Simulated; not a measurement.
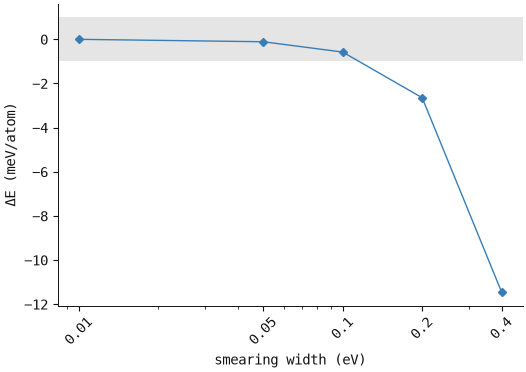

One cell, run at 5 values of the smearing width.
Ti2O (P-3m1, 3 atoms in the cell); the program, DFT PBE, scalar-relativistic, plane waves, PAW; cutoff 420 eV, 9×9×5 k-mesh, Gaussian smearing.
ΔE is the free energy less its value at the smallest setting, 0.01 eV.
Dashed lines or grey bands mark the tolerance: 1 meV/atom.
The atoms sit off their equilibrium sites.

> From which setting is the free energy converged to 1 meV/atom?

The free energy is within 1 meV/atom of the smallest setting's value from 0.1 eV down. It is off by −11 meV/atom at 0.4 eV and −2.6 meV/atom at 0.2 eV. The free energy falls with the width because it holds the −TS term of the fractional occupations.

Run times: 5 timed runs behind this (PBE single point) needed 3 to 4.2 s of wall time each (median 3.7 s), on one thread of Intel Xeon at 2.5 GHz (Skylake/Cascade Lake). Shared hosts; development build.
